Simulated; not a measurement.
# Single-point calculation of Ge24H12CS (part 1 of 2)

Ge24H12CS (slab, 38 atoms in the cell), computed with DFT PBE+D3(BJ), scalar-relativistic, plane waves, PAW, no spin polarisation.

The structure derives from an entry of the Crystallography Open Database. It belongs to a series of runs on one base structure; here: the whole at its places in the relaxed adsorbed structure. Figures and captions count atoms from 1; the log counts them from 0 in places.

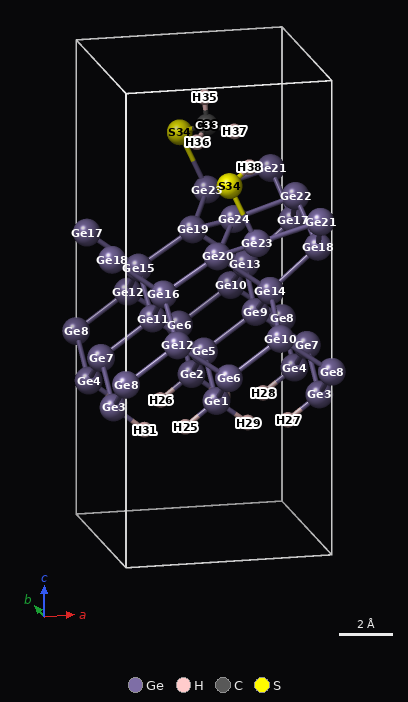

*The input geometry (ball-and-stick view of the cell of the calculation, with the vacuum cut short, seen slightly off an axis; atoms are numbered from 1 in the order of the input).*

Input file
```yaml
crystal:
  lattice:
    - [8.0601468097, 0.0, 0.0]
    - [0.0, 8.0601468097, 0.0]
    - [0.0, 0.0, 28.543976495]
  atoms:
    - { symbol: Ge, position: [0.5, 0.25, 0.3112161304] }
    - { symbol: Ge, position: [0.5, 0.75, 0.3112161304] }
    - { symbol: Ge, position: [0.0, 0.25, 0.3112161304] }
    - { symbol: Ge, position: [0.0, 0.75, 0.3112161304] }
    - { symbol: Ge, position: [0.5, 0.5, 0.3611337065] }
    - { symbol: Ge, position: [0.5, 0.0, 0.3611337065] }
    - { symbol: Ge, position: [0.0, 0.5, 0.3611337065] }
    - { symbol: Ge, position: [0.0, 0.0, 0.3611337065] }
    - { symbol: Ge, position: [0.75, 0.5, 0.4110512824] }
    - { symbol: Ge, position: [0.75, 0.0, 0.4110512824] }
    - { symbol: Ge, position: [0.25, 0.5, 0.4110512824] }
    - { symbol: Ge, position: [0.25, 0.0, 0.4110512824] }
    - { symbol: Ge, position: [0.7605950033, 0.7493868797, 0.4588594438] }
    - { symbol: Ge, position: [0.7611069518, 0.250680027, 0.4587290814] }
    - { symbol: Ge, position: [0.2420434973, 0.749597758, 0.4631132186] }
    - { symbol: Ge, position: [0.2422076005, 0.2502827994, 0.4630938251] }
    - { symbol: Ge, position: [-0.0080529355, 0.7526114073, 0.5155838029] }
    - { symbol: Ge, position: [-0.0079600848, 0.2470678093, 0.5155495702] }
    - { symbol: Ge, position: [0.5049288648, 0.7499736636, 0.5109958002] }
    - { symbol: Ge, position: [0.5055089489, 0.2509394318, 0.5107081615] }
    - { symbol: Ge, position: [0.9450190784, -0.0001112095, 0.5692677567] }
    - { symbol: Ge, position: [0.9445187537, 0.4996152172, 0.5679567844] }
    - { symbol: Ge, position: [0.6367567867, 0.0007891662, 0.5451112653] }
    - { symbol: Ge, position: [0.6444614684, 0.5000402053, 0.5414472962] }
    - { symbol: H, position: [0.3493537811, 0.2509370529, 0.2781370332] }
    - { symbol: H, position: [0.3490608219, 0.7490502525, 0.2782461935] }
    - { symbol: H, position: [0.8476728535, 0.2500931241, 0.278811844] }
    - { symbol: H, position: [0.8473856987, 0.7499963178, 0.2789205554] }
    - { symbol: H, position: [0.6520546529, 0.2499799079, 0.2786903232] }
    - { symbol: H, position: [0.6517795468, 0.7499384651, 0.2785891164] }
    - { symbol: H, position: [0.1502915237, 0.2488604631, 0.2779986648] }
    - { symbol: H, position: [0.1499524738, 0.7512311866, 0.2778733738] }
    - { symbol: C, position: [0.5900398076, -0.1876837248, 0.6495603533] }
    - { symbol: S, position: [0.5041243157, 0.0041236012, 0.6262953004] }
    - { symbol: H, position: [0.5772208806, -0.1896650724, 0.687723387] }
    - { symbol: H, position: [0.516613124, -0.2877831129, 0.633911804] }
    - { symbol: H, position: [0.7201788189, -0.1999653451, 0.6387595325] }
    - { symbol: H, position: [0.6253865856, 0.1061647936, 0.6425066449] }
basis:
  ecutwfc: 420
kpoints:
  mp_grid: { grid: [3, 3, 1] }
hamiltonian:
  xc: pbe
  dispersion: d3bj
scf:
  occupations: { method: gaussian, width: 0.1 }
output:
  forces: true
  eigenvalues: true
  write_density: true
  volumetric_format: npy
efield:
  axis: 3
  dipole_correction: true
  ramp_width: 0.04
```

Machine: 8 threads of Intel Xeon @ 2.50GHz (Skylake/Cascade Lake), 64 GiB of memory available, shared host.

Launch command:
```bash
dft run input.yaml --threads 8 --pin off --max-ram 20480MiB --backend cpu --events-out ev --progress --plain --runs-dir out
```

Log
```
Engine: dft, x86_64-unknown-linux-gnu
Pseudopotentials: kind: paw
Pseudopotential: Ge, paw, valence charge 14, recommended cutoff 420 eV (normal), Ge.paw
Pseudopotential: H, paw, valence charge 1, recommended cutoff 420 eV (normal), H.paw
Pseudopotential: C, paw, valence charge 4, recommended cutoff 420 eV (normal), C.paw
Pseudopotential: S, paw, valence charge 6, recommended cutoff 420 eV (normal), S.paw
Functional definition: PBE
  parameter kappa = 0.804
  parameter beta = 0.06672455060314922
  exchange = pbe_x(kappa = kappa, mu = beta*pi^2/3)
  correlation = pbe_c(beta = beta)
Crystal: 38 atoms, lattice volume = 1854.387 Å³
Basis set: ecut = 420 eV, 36263 PW (Γ), exchange–correlation on 108×108×384 points (8 copies of the dense FFT grid, shifted against one another)
Bands: 217, of which v1, the nominal top of the filled ones, is band 179 counted from 1 (178 counted from 0)
Symmetry: 1 space group operations
Space group: P1 (ITA 1), of the structure as read, at distance tolerance 1.2e-4 Å
k-points: 5 of 9 (time reversal used)
Non-local potential: Ge, projectors of the file, l = 0: 2, l = 1: 2, l = 2: 3, l = 3: 1
Non-local potential: H, projectors of the file, l = 0: 2, l = 1: 1
Non-local potential: C, projectors of the file, l = 0: 2, l = 1: 2, l = 2: 1
Non-local potential: S, projectors of the file, l = 0: 2, l = 1: 2, l = 2: 2
PAW form: soft (Blöchl's): semilocal exchange-correlation on the pseudo side does not see the compensation charge
PAW one-centre angular grid: Ge, 590 points (default); XC on 64 Gauss nodes
PAW one-centre angular grid: H, 110 points (default); XC on 64 Gauss nodes
PAW one-centre angular grid: C, 110 points (default); XC on 64 Gauss nodes
PAW one-centre angular grid: S, 110 points (default); XC on 64 Gauss nodes
Initial density: superposition of atomic densities (neutral atoms: chi_scale 0, normalization atom), corrected by the library's trained network
Initial wavefunctions: pseudopotential atomic-orbital guess
Functional: x = pbe(κ = 0.804, μ = 0.2195149727645171), c = pbe(β = 0.06672455060314922)
SCF iter   1: F=—  HF=-104424.222192 eV  |F-HF|=—  |Δ(HF+E_count)|=         —  Δρ=1.90e-3  dr2=5.64e-1  ethr=1.77e-3  p=0.085 e·Å  D=8.31e-3 V/Å  ΔV_dip=-0.24 eV  dr2_dipole=1.86e-1  V_vac-E_F(+/−)=4.10/4.33 eV  ⟨swp⟩=6.2  Hψ=4127  notcnv=0  defer=29
efield: sawtooth ramp at fractional position 0.9628 (placed from the atoms, in the widest stretch of the axis that holds none; the zero of the levels goes with the place), width 0.0400; the density the first Hamiltonian is built on has a dipole p = 0.085 e·Å; the dipole correction subtracts the counter field D = 8.31e-3 V/Å, which shifts the + side's vacuum level by -0.24 eV against the − side's; the planar-averaged density in the ramp window peaks in size at 7.6e-6 e/Å³
preconditioner: auto → Resta (q_TF=auto, 2.074 Å⁻¹)  ε∞=1.6  [insulator: Δε(μ)=0.497 eV  Ē_g=21.365 eV  σ=0.100 eV  W_gap=1.00  n_scr=286 (ndim 8)  ℏωp=16.3 eV  f_vac=0.616  D(μ)=0.01/eV (n_scr^D=0)  ε∞_Penn≈1.6  vacuum switching on, ρ_ref=3.3e-2 e/Å³]
SCF iter   2: F=—  HF=-104424.532499 eV  |F-HF|=—  |Δ(HF+E_count)|=   3.10e-1  Δρ=3.13e-3  dr2=4.74e0  ethr=1.58e-4  p=0.795 e·Å  D=7.76e-2 V/Å  ΔV_dip=-2.21 eV  dr2_dipole=1.81e0  V_vac-E_F(+/−)=2.94/5.15 eV  ⟨swp⟩=3.0  Hψ=1541  notcnv=0  defer=157
preconditioner: auto → LDOS  [insulator: Δε(μ)=0.135 eV  Ē_g=21.145 eV  σ=0.100 eV  W_gap=0.66  n_scr=286 (ndim 8)  ℏωp=16.3 eV  f_vac=0.616  D(μ)=4.32/eV (n_scr^D=4)  ε∞_Penn≈1.6  β→1.0]
SCF iter   3: F=—  HF=-104424.121902 eV  |F-HF|=—  |Δ(HF+E_count)|=   4.11e-1  Δρ=1.17e-3  dr2=1.07e-1  ethr=1.58e-4  p=0.395 e·Å  D=3.86e-2 V/Å  ΔV_dip=-1.10 eV  dr2_dipole=1.27e-2  V_vac-E_F(+/−)=3.11/4.22 eV  ⟨swp⟩=2.8  Hψ=1392  notcnv=0  defer=149
SCF iter   4: F=—  HF=-104424.107858 eV  |F-HF|=—  |Δ(HF+E_count)|=   1.40e-2  Δρ=6.08e-4  dr2=3.35e-2  ethr=2.99e-5  p=0.421 e·Å  D=4.11e-2 V/Å  ΔV_dip=-1.17 eV  dr2_dipole=4.26e-5  V_vac-E_F(+/−)=3.28/4.45 eV  ⟨swp⟩=2.4  Hψ=1371  notcnv=0  defer=145
SCF iter   5: F=—  HF=-104424.101064 eV  |F-HF|=—  |Δ(HF+E_count)|=   6.79e-3  Δρ=1.58e-4  dr2=3.15e-3  ethr=9.36e-6  p=0.398 e·Å  D=3.88e-2 V/Å  ΔV_dip=-1.11 eV  dr2_dipole=6.92e-4  V_vac-E_F(+/−)=3.24/4.35 eV  ⟨swp⟩=2.0  Hψ=1356  notcnv=0  defer=141
SCF iter   6: F=—  HF=-104424.100738 eV  |F-HF|=—  |Δ(HF+E_count)|=   3.26e-4  Δρ=6.60e-5  dr2=4.52e-4  ethr=8.81e-7  p=0.413 e·Å  D=4.03e-2 V/Å  ΔV_dip=-1.15 eV  dr2_dipole=4.90e-7  V_vac-E_F(+/−)=3.23/4.39 eV  ⟨swp⟩=2.0  Hψ=1318  notcnv=0  defer=137
SCF iter   7: F=—  HF=-104424.100733 eV  |F-HF|=—  |Δ(HF+E_count)|=   5.21e-6  Δρ=2.61e-5  dr2=4.30e-5  ethr=1.26e-7  p=0.413 e·Å  D=4.03e-2 V/Å  ΔV_dip=-1.15 eV  dr2_dipole=2.27e-6  V_vac-E_F(+/−)=3.23/4.38 eV  ⟨swp⟩=2.0  Hψ=1181  notcnv=0  defer=137
SCF iter   8: F=—  HF=-104424.101410 eV  |F-HF|=—  |Δ(HF+E_count)|=   6.77e-4  Δρ=1.22e-5  dr2=3.83e-6  ethr=1.20e-8  p=0.413 e·Å  D=4.03e-2 V/Å  ΔV_dip=-1.15 eV  dr2_dipole=3.99e-10  V_vac-E_F(+/−)=3.23/4.38 eV  ⟨swp⟩=2.0  Hψ=1242  notcnv=0  defer=138
SCF iter   9: F=—  HF=-104424.101417 eV  |F-HF|=—  |Δ(HF+E_count)|=   6.62e-6  Δρ=4.95e-6  dr2=6.33e-7  ethr=1.07e-9  p=0.413 e·Å  D=4.03e-2 V/Å  ΔV_dip=-1.15 eV  dr2_dipole=8.71e-9  V_vac-E_F(+/−)=3.23/4.38 eV  ⟨swp⟩=2.0  Hψ=1229  notcnv=0  defer=138
SCF iter  10: F=—  HF=-104424.101419 eV  |F-HF|=—  |Δ(HF+E_count)|=   1.69e-6  Δρ=1.79e-6  dr2=1.43e-7  ethr=1.77e-10  p=0.413 e·Å  D=4.03e-2 V/Å  ΔV_dip=-1.15 eV  dr2_dipole=5.56e-9  V_vac-E_F(+/−)=3.23/4.38 eV  ⟨swp⟩=2.0  Hψ=1819  notcnv=0  defer=138
SCF iter  11: F=-104424.101419 eV  HF=-104424.101419 eV  |F-HF|=7.93e-8  |Δ(HF+E_count)|=   1.83e-7  Δρ=7.73e-7  dr2=1.38e-8  ethr=2.79e-11  p=0.413 e·Å  D=4.03e-2 V/Å  ΔV_dip=-1.15 eV  dr2_dipole=9.71e-10  V_vac-E_F(+/−)=3.23/4.38 eV  ⟨swp⟩=13.8  Hψ=4960  notcnv=0
SCF 1 converged in 11 iterations: F = -104424.101419 eV  dr2 = 1.38e-8
  greatest PAW one-centre occupation: 0.998 electrons in one spin orbital (limit 2), on the Ge atom at site 22 (counted from 0), in its partial waves of l = 2
```

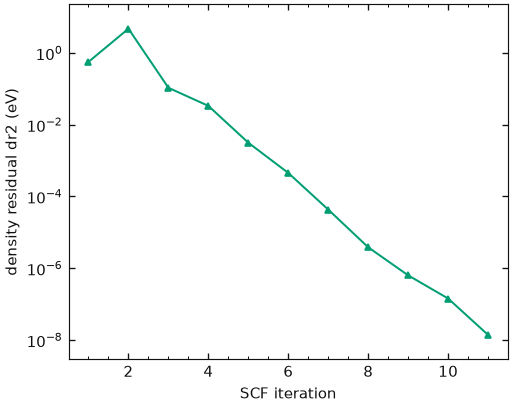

*Convergence of the self-consistent field: density residual dr2 against the SCF iteration.*

The residual comes down, with one marked jump up, by a factor of about 8, at step 2.

```
SCF converged after 11 iterations
Free energy (F): -104424.101419 eV
Harris-Foulkes:  -104424.101419 eV  (|F-HF|=7.93e-8)
Internal energy: -104424.100615 eV  (E = F + TS)
E sigma→0 (E₀):  -104424.101017 eV
Entropy (-TS):   -0.000803 eV (-0.021 meV/atom)
Fermi energy:    0.061882 eV
Dipole field:    D = 0.040271 V/Å  (p = 0.412696 e·Å, saw-weighted, corrected)
Work function:   Φ+ = 3.2307 eV   Φ− = 4.3801 eV
Levels:          The Fermi level and band energies are counted from a zero that moves with the ramp; work functions are not
--- Per-component energies (eV) ---
  E_band       = -6498.480575
  E_kinetic    = 3021.761334
  E_local      = -447938.853502  (includes V_loc(G=0)·N_el)
  E_nonlocal   = 10111.640692
  E_hartree    = 218814.663970
  E_xc         = -2058.250978
  E_vxc        = -1824.505367  (∫ρ·V_xc dr)
  E_paw        = -49174.890091  (= ΣΔE_a)
  E_vpaw       = -7515.453892  (= ΣTr[D̂ρ^β])
  E_aug_tail   = -0.008166  (compensation charges beyond the density's cutoff)
  E_efield     = 0.008310  (sawtooth field / dipole correction)
  E_vefield    = 17.603121  (∫n·V_field dr)
  E_ewald      = 162805.902251
  E_disp       = -6.074435  (pairwise vdW)
  E_smearing   = -0.000803  (= −TS)
  E_closure    = -0.000000  (closes the sum)
  Σ components = -104424.101419   (vs F -104424.101419, Δ=0.00e0)
--- Forces (eV/Å), atoms counted from 1 ---
  atom   1  Ge    -0.08256600     0.00371075     0.21949943
  atom   2  Ge    -0.08749339    -0.00319825     0.22037251
  atom   3  Ge     0.09068933     0.00017314     0.21370527
  atom   4  Ge     0.08866860     0.00086162     0.21124548
  atom   5  Ge     0.03875631    -0.00211343    -0.16399394
  atom   6  Ge     0.04875116    -0.00061075    -0.17725983
  atom   7  Ge    -0.08719328     0.00543099    -0.21517676
  atom   8  Ge    -0.07847305    -0.00288324    -0.21554574
  atom   9  Ge     0.05462547     0.01090148    -0.43076403
  atom  10  Ge    -0.11097185    -0.00517221    -0.39179508
  atom  11  Ge     0.06258903    -0.00216089     0.35262989
  atom  12  Ge     0.06758298    -0.00343780     0.37446552
  atom  13  Ge    -0.00104085     0.00263391    -0.00072731
  atom  14  Ge     0.00090748     0.00115743    -0.00075144
  atom  15  Ge     0.00026496     0.00096464    -0.00030451
  atom  16  Ge     0.00030578     0.00027234    -0.00053673
  atom  17  Ge     0.00119081    -0.00102469    -0.00013931
  atom  18  Ge     0.00083865     0.00010690     0.00045455
  atom  19  Ge     0.00122573    -0.00128005    -0.00120352
  atom  20  Ge    -0.00177462    -0.00116449     0.00185599
  atom  21  Ge    -0.00129818    -0.00016124    -0.00016978
  atom  22  Ge    -0.00054832     0.00142094    -0.00060684
  atom  23  Ge     0.00099321    -0.00327239     0.00362156
  atom  24  Ge    -0.00110629    -0.00245754     0.00379644
  atom  25  H     -0.00006347    -0.00012904     0.00023487
  atom  26  H      0.00001839    -0.00029916    -0.00009756
  atom  27  H     -0.00001849    -0.00023211     0.00011871
  atom  28  H      0.00018338    -0.00031591    -0.00014109
  atom  29  H     -0.00014759     0.00002563    -0.00018810
  atom  30  H      0.00007597    -0.00007752     0.00000088
  atom  31  H     -0.00026999    -0.00007859    -0.00034753
  atom  32  H     -0.00006108    -0.00012833     0.00005173
  atom  33  C     -0.00102172     0.00706210    -0.02158764
  atom  34  S      0.00192309    -0.01158174     0.00556811
  atom  35  H      0.00026191     0.00279675     0.00999308
  atom  36  H     -0.00229079     0.00312894     0.00101404
  atom  37  H     -0.00478091     0.00162314     0.00311103
  atom  38  H      0.00129592    -0.00050114    -0.00035418
  max |Σ_I F_I| component: 4.82e-5 eV/Å
--- Band table (eV; the first three rows and the last of 5) ---
```

The PBE+D3(BJ) single point behind this (38 atoms in its input) took 30 s of wall time on 8 threads of Intel Xeon Platinum 8259CL (Skylake/Cascade Lake). The machine was shared, and the program was a development build.
